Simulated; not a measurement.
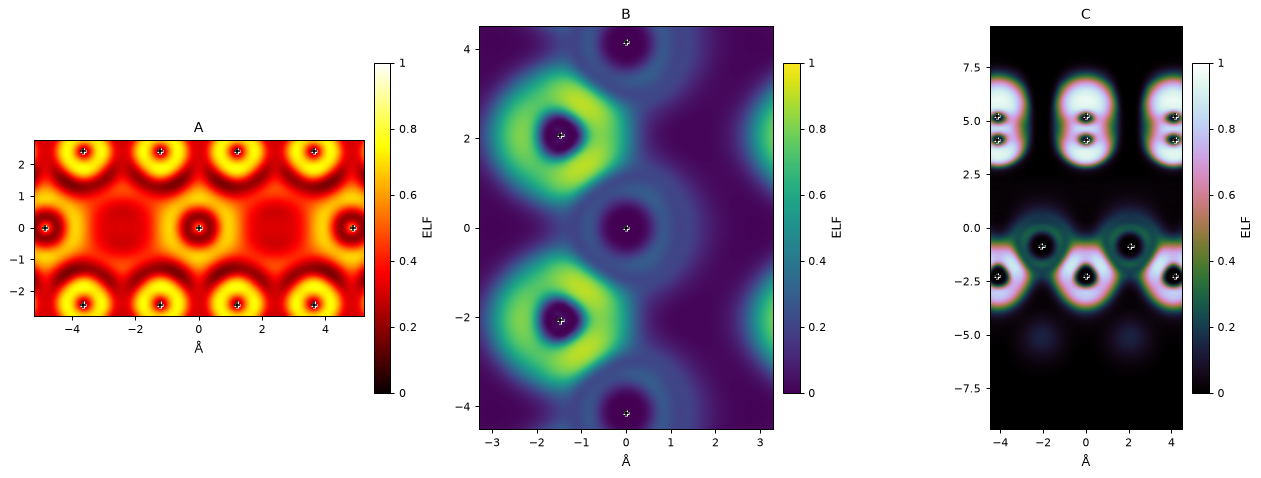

The electron localisation function of 3 systems, each on a plane through atoms (crosses mark nuclei in the plane).

Level of theory: DFT PBEsol, scalar-relativistic, plane waves, PAW.

System 1: In$_{3}$P$_{3}$N$_{2}$ (slab), the (010) plane of the calculation cell, a cut from vacuum to vacuum. Relaxed with some atoms or directions held in place (force components of up to 0.6 eV/Å remain).

```cif
data_structure
_symmetry_space_group_name_H-M 'P 1'
_symmetry_Int_Tables_number 1
_cell_length_a 4.1565
_cell_length_b 4.1565
_cell_length_c 27.4477
_cell_angle_alpha 90.000
_cell_angle_beta 90.000
_cell_angle_gamma 90.000
_cell_volume 474.20
loop_
_atom_site_label
_atom_site_type_symbol
_atom_site_fract_x
_atom_site_fract_y
_atom_site_fract_z
_atom_site_occupancy
P1 P 0.00000 0.50000 0.30968 1
In1 In 0.50000 0.50000 0.36322 1
P2 P 0.50000 0.00000 0.41676 1
In2 In 0.00000 0.00000 0.46832 1
P3 P 0.00000 0.50000 0.52412 1
In3 In 0.50000 0.50000 0.57877 1
N1 N 0.50000 0.00000 0.64888 1
N2 N 0.50000 0.00000 0.68946 1
```

System 2: SiMo$_{3}$, the (010) plane of the conventional cell. Space group Pm-3n; computed without spin polarisation.

```yaml
crystal:
  lattice:
    - [4.86159, 0.00000, 0.00000]
    - [0.00000, 4.86159, 0.00000]
    - [0.00000, 0.00000, 4.86159]
  atoms:
    - { symbol: Si, position: [0.00000, 0.00000, 0.00000] }
    - { symbol: Si, position: [0.50000, 0.50000, 0.50000] }
    - { symbol: Mo, position: [0.25000, 0.00000, 0.50000] }
    - { symbol: Mo, position: [0.50000, 0.75000, 0.00000] }
    - { symbol: Mo, position: [0.75000, 0.00000, 0.50000] }
    - { symbol: Mo, position: [0.50000, 0.25000, 0.00000] }
    - { symbol: Mo, position: [0.00000, 0.50000, 0.75000] }
    - { symbol: Mo, position: [0.00000, 0.50000, 0.25000] }
```

System 3: InP, the (101) plane of the conventional cell. Space group F-43m.

```xyz
8
Lattice="5.8782 0.0000 0.0000 0.0000 0.0000 -5.8782 0.0000 5.8782 0.0000" Properties=species:S:1:pos:R:3 pbc="T T T"
In    2.9391    0.0000   -2.9391
In    0.0000    2.9391   -2.9391
In    0.0000    0.0000    0.0000
In    2.9391    2.9391    0.0000
P     4.4086    1.4695   -4.4086
P     1.4695    4.4086   -4.4086
P     1.4695    1.4695   -1.4695
P     4.4086    4.4086   -1.4695
```

### Match each panel to its system.

Panel A is system 2, SiMo$_{3}$: the plane holds Si and Mo. Mo–Mo (2.43 Å): the ELF is about 0.30 at the midpoint. Panel B is system 3, InP: the plane holds In and P. In–P (2.55 Å): the ELF peaks at about 0.90 in the valence shell of P, 0.9 Å from its nucleus, and is about 0.55 at the midpoint. Panel C is system 1, In$_{3}$P$_{3}$N$_{2}$: the plane holds P, In and N. N–N (1.11 Å): the ELF peaks at about 0.85 between the atoms.

Wall times: PBEsol cell relaxation (2 atoms), 15 s on one thread of Arm Neoverse N1; PBEsol single point (8 atoms), 28 s on 2 threads of AMD EPYC (Zen 3); PBEsol relaxation (8 atoms), 2 min on 2 threads of Intel Xeon Platinum 8488C (Sapphire Rapids). Launch command of the longest: `dft run input.yaml --threads 2 --pin off --max-ram 5120MiB --backend cpu --events-out ev --progress --plain --runs-dir out`. This isn't a like-for-like benchmark. The hosts were shared, and the program was a development build.
